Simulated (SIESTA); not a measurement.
System: TiO₂ (space group I4_1/amd).

How it was computed, with SIESTA 5.4.2: DFT in numerical atomic orbitals with pseudopotentials, no spin polarisation; energies at scaled volumes of the given cell, shape and fractions fixed, counted from the fit's minimum, third-order Birch-Murnaghan fit. All runs: no spin polarisation.

occupations Fermi–Dirac; smearing width 0.05 eV; potentials PseudoDojo 0.4 standard, converted to PSML, two zetas on semicore shells.

Settings that differ: PBEsol: k mesh 8×8×8; PBE: k mesh 10×10×10.

What does the calculation give for the energy against volume, with one curve for each functional? The cases: PBEsol; PBE.

The fitted equilibrium volumes, smallest first, are PBEsol 11.504, PBE 11.837 Å³/atom. The fitted bulk moduli, smallest first, are PBE 202.4, PBEsol 216.8 GPa.

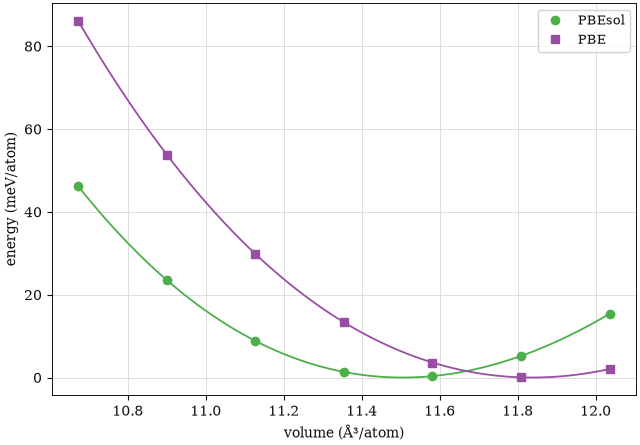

Caveats: mulliken charges of long orbitals; the atomic fractions, and in a volume scan the shape, are frozen while scaling, which makes layered, chain and framework solids too stiff.

Timing: 16 timed runs behind this (inputs of 6 atoms) needed 2 to 17 min of wall time each (median 2.4 min), on one thread of Arm Neoverse V1 or Arm Neoverse V2. Of these: PBEsol single point (7 runs), 2 to 2.5 min each; PBE equation of state, 17 min. Each time covers all that its run computed. The hosts were shared, so the times are rough.
